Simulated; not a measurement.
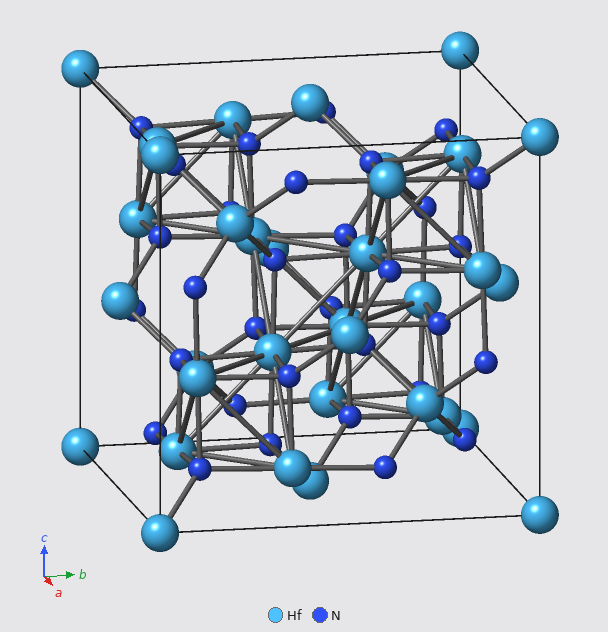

Ball-and-stick drawing of the structure, looking slightly off an axis. The parallelepiped is the conventional unit cell.

Hf₃N₄, space group Fd-3m (No. 227), a = 9.00 Å, b = 9.00 Å, c = 9.00 Å, α = 90.00°, β = 90.00°, γ = 90.00°.

Calculation details: DFT PBEsol, scalar-relativistic, plane waves, PAW; wavefunction cutoff 420 eV, k-points about 0.20 Å⁻¹ apart, Gaussian smearing of 0.02 eV, no spin polarisation.

Question: Does it come out as a metal, or with a gap?

Answer: A semiconductor at this level, with a gap of 0.78 eV, indirect; the smallest direct gap is 0.93 eV.

Its origin is a structure listed in the Materials Project. Earlier steps of the study, as a rule a relaxation of our own, may have changed the cell and positions, so they can lie some per cent off the listed ones. A calculation with the program used it as input.

Time and hardware: the run behind this (14 atoms in its input, 3 SCF iterations) needed 7.8 s of wall time on 4 threads of virtual AMD Turin (Zen 5), with a peak memory of 0.89 GiB. The host was shared, so the time is rough. The program was a development build.
